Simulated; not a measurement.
System: MnS.

Input

```
crystal:
  lattice:
    - [0.0, 2.7111065296, 2.7111065296]
    - [2.7111065296, 0.0, 2.7111065296]
    - [2.7111065296, 2.7111065296, 0.0]
  atoms:
    - { symbol: Mn, position: [0.0, 0.0, 0.0], spin: 4.27 }
    - { symbol: S, position: [0.75, 0.75, 0.75] }
basis:
  ecutwfc: 420
kpoints:
  mp_grid: { grid: [14, 14, 14] }
hamiltonian:
  xc: pbesol
scf:
  occupations: { method: gaussian, width: 0.2 }
output:
  forces: true
  stress: true
  eigenvalues: true
  populations: true
  write_density: true
  write_potential: true
  elf: true
  volumetric_format: npy
magnetization:
  spin_polarized: true
```

Launched as:

```sh
dft run input.yaml --threads 1 --pin off --max-ram 3072MiB --backend cpu --events-out ev --progress --plain --runs-dir out
```

Below, planes, directions and counts refer to the conventional cell (a = 5.42 Å, b = 5.42 Å, c = 5.42 Å, α = 90.00°, β = 90.00°, γ = 90.00°).

Space group F-43m; changed on purpose from its base cell (volume × 0.98, shape and atoms relaxed); spin-polarised.

The calculation used an electronic-structure code, DFT PBEsol, scalar-relativistic, plane waves, PAW.

Question: Predict the valence pseudo-density, electron localisation function and spin density between the atoms.

Answer: Mn–S (2.35 Å): ρ at the midpoint is about 0.52 e/Å³; the ELF peaks at about 0.90 in the valence shell of S, 0.8 Å from its nucleus, and is about 0.50 at the midpoint.
The spin density sits on Mn: +3.8 μB (×4) in one cell of 8 atoms, with smaller moments on other sites: S (up to +0.08 μB): parallel moments, as they must be, since the calculation's own cell holds one magnetic site. The cell of the calculation (2 atoms) carries 4.5 μB of net spin moment.

Question: Metal or insulator at this level of theory?

Answer: It has no gap at the Fermi level in this calculation; for some compounds with open d or f shells that is a failure of the functional, or of the magnetic order tried, and not a property.

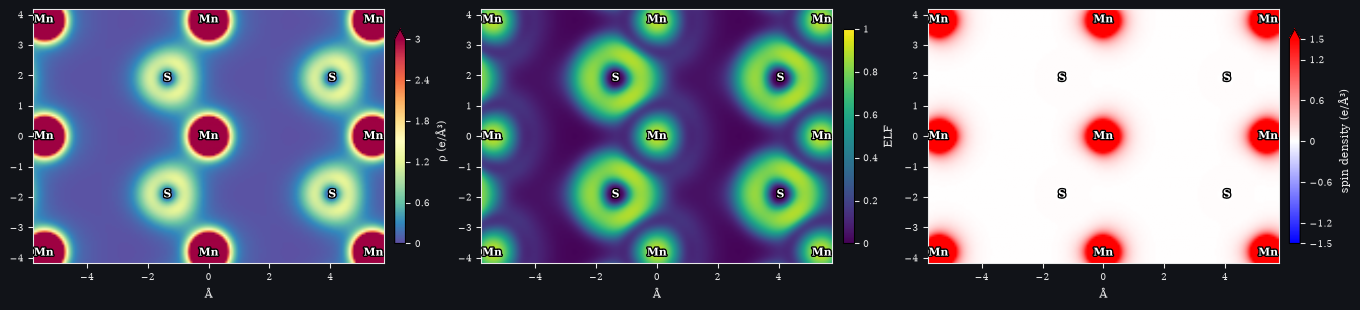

Computed valence pseudo-density, electron localisation function and spin density on the (101) plane of the conventional cell, in this order. 

Core electrons are frozen (PAW), and the valence fields are smoothed inside the atomic spheres.

Timing: the PBEsol single point behind this (2 atoms in its input) needed 20 s of wall time on one thread of Arm Neoverse V1, with a peak memory of 0.44 GiB. The host was shared, and the program was a development build.
